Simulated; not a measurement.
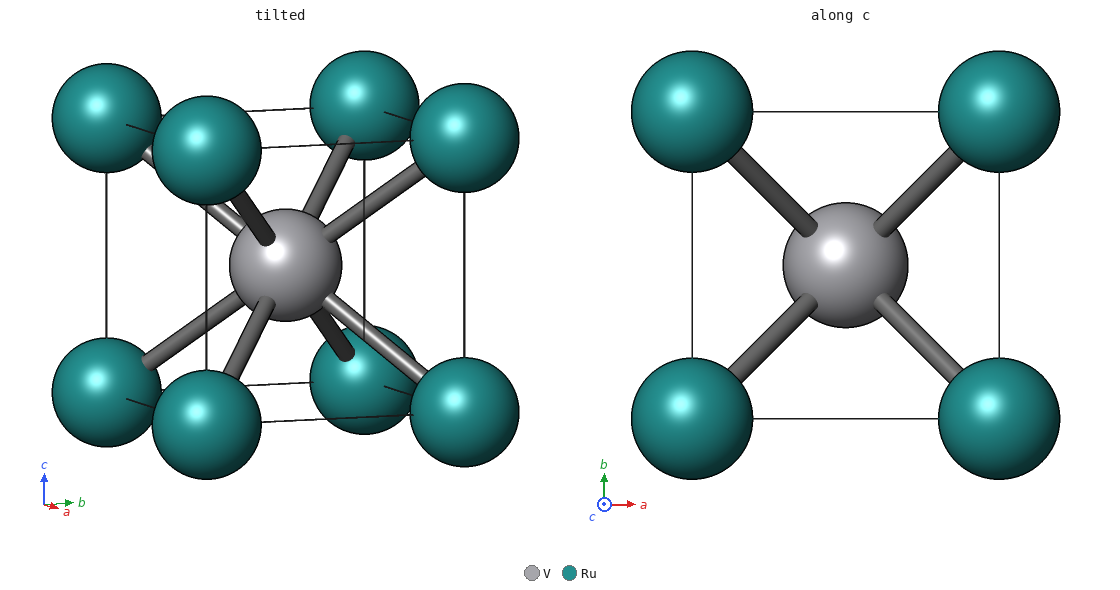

Shown here is a ball-and-stick view of the crystal, taken slightly off an axis and along the c axis. The conventional unit cell is outlined; an atom on or near a face, edge or corner is repeated at each equivalent position. Cell: a = 3.00 Å, b = 3.00 Å, c = 3.00 Å, α = 90.00°, β = 90.00°, γ = 90.00°.

The structure was taken from a structure as deposited in the Crystallography Open Database. Earlier steps of the study may have refined or changed the cell and positions. An electronic-structure calculation with the program was run on it.

### Notes on the structure:

Its composition is VRu. The atoms follow space group Pm-3m (No. 221); the Bravais lattice is primitive cubic. This arrangement goes by the name caesium chloride (CsCl, B2) type. In the cell are 1 V, 1 Ru, which makes 1 formula unit. V is coordinated by eight Ru in a cubic arrangement at about 2.6 Å. Ru bonds to eight V in a cubic arrangement at about 2.6 Å. Some metal-metal contacts may not be counted. The bonds build a three-dimensional framework.

The numbers come from DFT PBE, scalar-relativistic, plane waves, PAW, using plane waves up to 420 eV, a 14×14×14 k-point grid, Gaussian smearing of 0.1 eV, no spin polarisation.

### Does it come out as a metal, or with a gap?

No gap: in this calculation bands cross the Fermi level.

### How are the electrons shared out in a Bader analysis?

V +1.01 e; Ru -1.01 e.

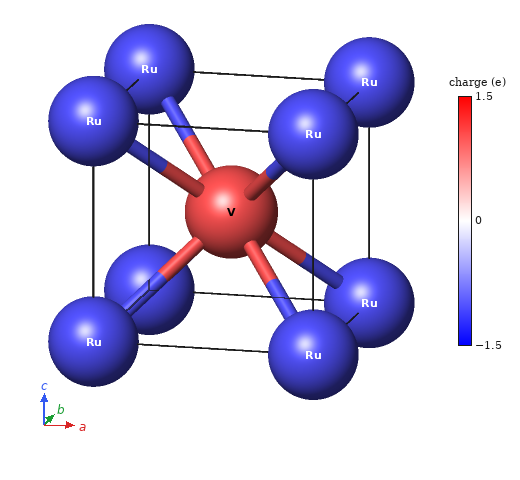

The atoms coloured by those charges. The run's cell of 2 atoms is drawn.

### Do the forces and the stress vanish for this geometry?

Yes. All forces vanish to within 0.01 eV/Å. The pressure is 0.0 GPa, close to zero.

The PBE single point behind this (2 atoms in its input) took 51 s on one thread (processor not recorded). The program was a development build.
